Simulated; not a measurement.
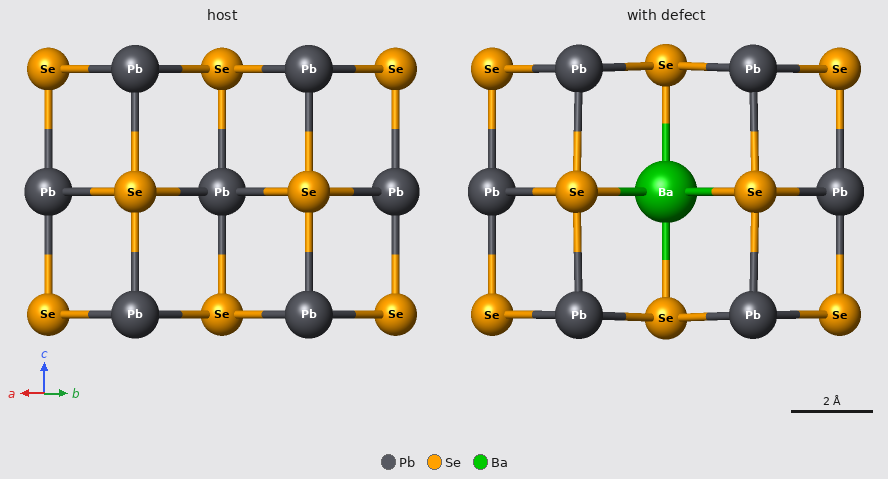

Left: perfect PbSe. Right: the same region with one point defect, after relaxing the atoms in a supercell of 54 sites. The picture is a ball-and-stick view of the atoms within 5.4 Å of one point, in a slice 5.0 Å thick across the line of sight, seen along [110].

Level of theory: DFT, PBE, plane-wave PAW, default files, scalar-relativistic. Settings: plane-wave cutoff 420 eV; k-point mesh 2 × 2 × 2; occupations fermi dirac; smearing width 0.01 eV; no spin polarisation. The axes drawn are those of the host's conventional cell.

Q: Which defect is it?

A: A lead atom is replaced by barium.

The charge state of the cell is 0.

Q: How does the lattice respond?

A: In the host the Pb atom has 6 Se at 3.06 Å; the Ba atom ends with 6 Se at 3.15 Å. Of the host's atoms, a selenium atom moves furthest from its site, by 0.09 Å. Relaxing the atoms from the host's sites lowers the energy by 0.15 eV.

Time and hardware: the run behind this (54 atoms in its input) took 2.3 min of wall time on 4 threads of Intel Xeon Platinum 8375C (Ice Lake), with a peak memory of 7.7 GiB. The machine was shared with other jobs. The program was a development build.
